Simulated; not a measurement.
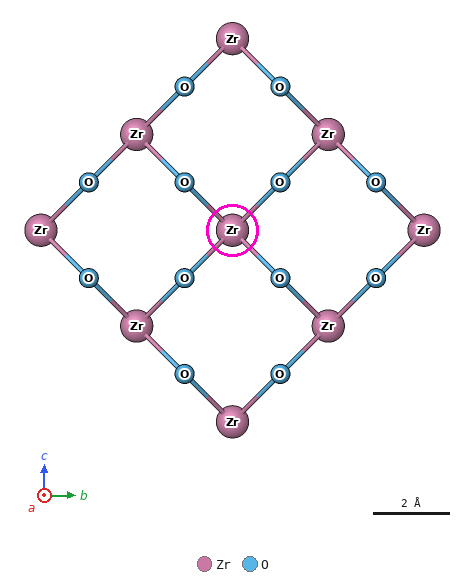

Perfect ZrO₂. Style: ball-and-stick. Shown: the atoms within 5.4 Å of one point, in a slice 4.2 Å thick across the line of sight, along the a axis.

Computed with DFT, PBE, plane-wave PAW, default files, scalar-relativistic. Set-up: plane-wave cutoff 420 eV; k-point mesh 3 × 3 × 3; occupations fermi dirac; smearing width 0.01 eV; collinear spin. A uniform background neutralises the charged cell. The axes drawn are those of the host's conventional cell.

A zirconium atom is replaced by chromium at the ringed place, in charge state −1. The supercell has 24 sites, and the atoms are relaxed at the host's cell.

Question: Predict the relaxed surroundings of the defect.

Answer: In the host the Zr atom has 8 O at 2.20 Å; the Cr atom ends with 8 O at 2.11 to 2.28 Å. Of the host's atoms, an oxygen atom moves furthest from its site, by 0.09 Å. The cell's net moment is 3.00 μB.

The relaxed defect, seen from the same direction:

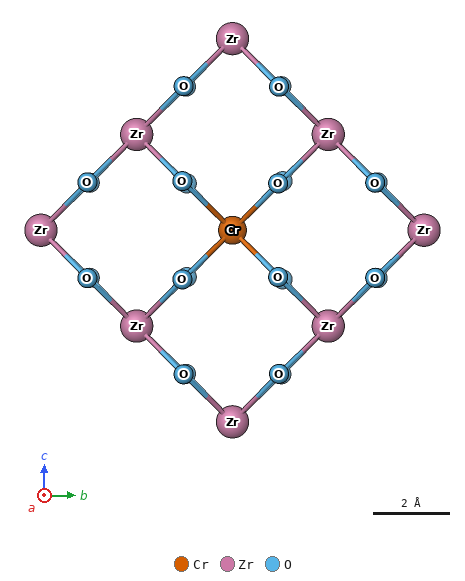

Limits of the set-up: the periodic images lie only 7.2 Å apart, so the values are limited by the cell's size; the cell is charged, on a uniform background, and energies carry no finite-size correction.

A run of the calculation behind this (24 atoms in its input) took 2 min (wall time) on 4 threads of Arm Neoverse V2, with a peak memory of 1.4 GiB. The command was `dft run input.yaml --threads 4 --pin off --max-ram 8192MiB --backend cpu --events-out ev --progress --plain --runs-dir out`. The machine was shared, and the program was a development build.
